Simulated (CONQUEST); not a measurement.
## Run report: HgSe, band-structure run

System: HgSe (4 atoms in the cell).
Method: Kohn-Sham DFT of a periodic cell, LDA, PseudoDojo NC LDA, no spin polarisation (CONQUEST 1.3).

The structure derives from an entry of the Crystallography Open Database. It belongs to a series of runs on one base structure; here: edges of the box strained at random at fixed volume.

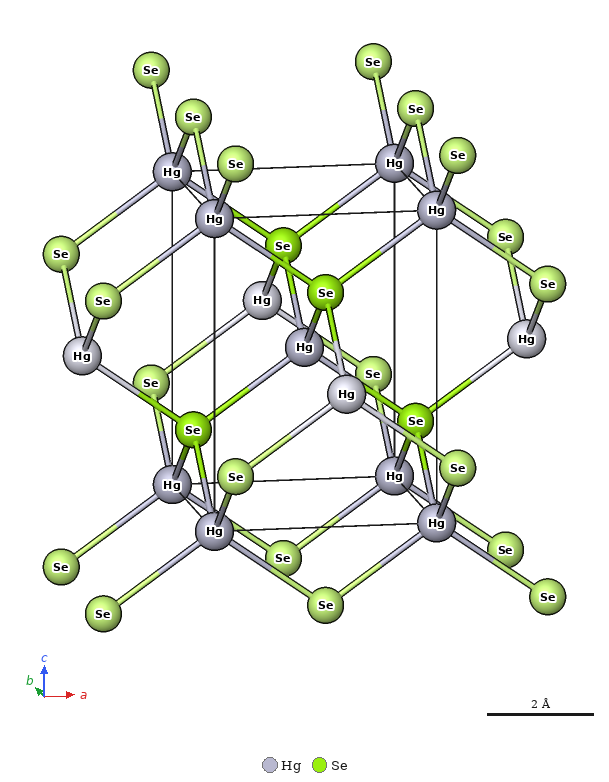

The structure (ball-and-stick view of the cell of the calculation, set on other vectors, seen slightly off an axis; neighbours outside the cell are drawn fainter). Near neighbours in the crystal (not all of them lie inside the picture): Hg has 4 Se at 2.61 to 2.65 Å; Se has 4 Hg at 2.61 to 2.65 Å.

Results in brief

```csv
quantity,value
outcome,converged
space group (tolerance 0.01 Å),Imm2 (44)
electrons treated,72
Fermi energy of the self-consistent step,−3.333 eV
gap on the band path,0.00 eV
hardware,"1 thread of Intel Xeon @ 2.50GHz (Skylake/Cascade Lake), 144 GiB of memory available, shared host"
wall time,5.6 s
peak memory,0.17 GiB
```

Remarks

Points of doubt noted for this run: small atomic basis. Spin–orbit coupling is left out, which matters for Hg.

Input file
```
IO.Title HgSe
IO.Coordinates coords.dat
IO.FractionalAtomicCoords F
IO.Iprint 2
IO.Iprint_init 1
General.NumberOfSpecies 2
General.PseudopotentialType hamann
AtomMove.TypeOfRun static
AtomMove.FullStress T
Grid.GridCutoff 100
DM.SolutionMethod diagon
Diag.MPMesh F
Diag.kT 0.00367493
minE.SCTolerance 1e-6
SC.MaxIters 100
minE.SelfConsistent F
General.LoadRho T
Diag.KspaceLines T
Diag.NumKptLines 12
Diag.NumKpts 8
IO.writeDOS T
%block ChemicalSpeciesLabel
1 200.590 Hg
2 78.960 Se
%endblock
%block Diag.KpointLines
0.000000 0.000000 0.000000
0.000000 -0.500000 0.000000
0.000000 -0.500000 0.000000
-0.500000 -0.500000 0.000000
-0.500000 -0.500000 0.000000
-0.500000 0.000000 0.000000
-0.500000 0.000000 0.000000
0.000000 0.000000 0.000000
0.000000 0.000000 0.000000
0.000000 0.000000 -0.500000
0.000000 0.000000 -0.500000
0.000000 -0.500000 -0.500000
0.000000 -0.500000 -0.500000
-0.500000 -0.500000 -0.500000
-0.500000 -0.500000 -0.500000
-0.500000 0.000000 -0.500000
-0.500000 0.000000 -0.500000
0.000000 0.000000 -0.500000
-0.500000 0.000000 0.000000
-0.500000 0.000000 -0.500000
0.000000 -0.500000 -0.500000
0.000000 -0.500000 0.000000
-0.500000 -0.500000 0.000000
-0.500000 -0.500000 -0.500000
%endblock
```

Launched with:
```bash
Conquest (self-consistent run, then this one in the same folder)
```

Output
```
Simulation cell dimensions:     8.2423 a0 x     8.0608 a0 x    11.4030 a0

      Atomic coordinates (a0)
         Atom         X         Y         Z  Species
            1    0.0000    0.0000    0.0000        1
            2    4.1212    4.0304    5.7015        1
            3    0.0000    4.0304    2.8508        2
            4    4.1212    0.0000    8.5523        2
    Using
        This calculation includes non-local pseudopotentials,
         with a maximum core radius of      6.54087044

    Job title: HgSe
    Job to be run: static calculation

    Ground state search:
      Support functions represented with PAO basis
      1:1 PAO to SF mapping
      Non-spin-polarised electrons
      Solving for the K matrix using diagonalisation
      Using Fermi-Dirac smearing

    Integration grid size:     40 x   40 x   60

    Integration grid spacing:  0.206 a0 x 0.202 a0 x 0.190 a0

    Number of species:  2
    --------------------------------------------------------
    |   #  mass (au)  Charge (e)  SF Rad (a0)  NSF  Label  |
    --------------------------------------------------------
    |   1    200.590      20.000        6.800   10  Hg     |
    |   2     78.960      16.000        6.594    9  Se     |
    --------------------------------------------------------

    LibXC version:  6. 2. 2
    Using the LDA functional Slater exchange
    Using the LDA functional Perdew & Wang

           radial cut-off to be used is taken to be max PAO cut-off radius for this species:    6.540870

           greatest ang. mom. for making density from PAOs:  2

           radial cut-off to be used is taken to be max PAO cut-off radius for this species:    6.366323

           greatest ang. mom. for making density from PAOs:  2
    Minimum blocs/proc is     1500. Maximum blocs/proc is     1500
    set_atom_dens: In set_atomic_density, electrons :      72.000000000000
 matrix_size & matrix_size_padH =           38          38

    Screened ion int: energy:    -449.042050019599 Ha

          Harris-Foulkes Energy            :      -575.554430248544350 Ha
          GroundState Energy (E-(1/2)TS)   :      -575.554893090063160 Ha
          Free Energy (E-TS)               :      -575.555355931582085 Ha
          DFT Total Energy                 :      -575.570912664504135 Ha
          Total number of electrons        :        72.000037219830972
      | Number of electrons      =        72.000037
      |* band energy as 2Tr[K.H] =       -97.105268440411237 Ha
      |  screened ion-ion energy =      -449.042050019599230 Ha
      |  Ha correction           =        -1.296186656464098 Ha
      |  XC correction           =       -28.110925132069820 Ha
      | GS Energy as E-(1/2)TS   =      -575.554893090063160 Ha
      | Free Energy as E-TS      =      -575.555355931582085 Ha
      |* Harris-Foulkes energy   =      -575.554430248544350 Ha
      |* DFT total energy        =      -575.570912664504135 Ha
      |  estimated accuracy      =         0.016482415959786 Ha
    get_E_and_F: Change in energy during last step of electronic optimisation:  0.00000E+00

    BIBLIOGRAPHY: Please consider citing the following references in the conquest.bib file

    CONQUEST:         Bowler2002pt, Miyazaki2004, Nakata2020
    Basis:            Bowler2019
    DM:               Bowler:2006xr
    Pseudopotentials: Hamann2013, Bowler2019
    XC references from LibXC:
      P. A. M. Dirac.,  Math. Proc. Cambridge Philos. Soc. 26, 376 (1930)
```

File coords.dat
```
    8.2423239515     0.0000000000     0.0000000000
    0.0000000000     8.0608289853     0.0000000000
    0.0000000000     0.0000000000    11.4030023888
4
  0.0000000000   0.0000000000   0.0000000000 1 T T T
  4.1211619757   4.0304144926   5.7015011944 1 T T T
  0.0000000000   4.0304144926   2.8507505972 2 T T T
  4.1211619757   0.0000000000   8.5522517916 2 T T T
```
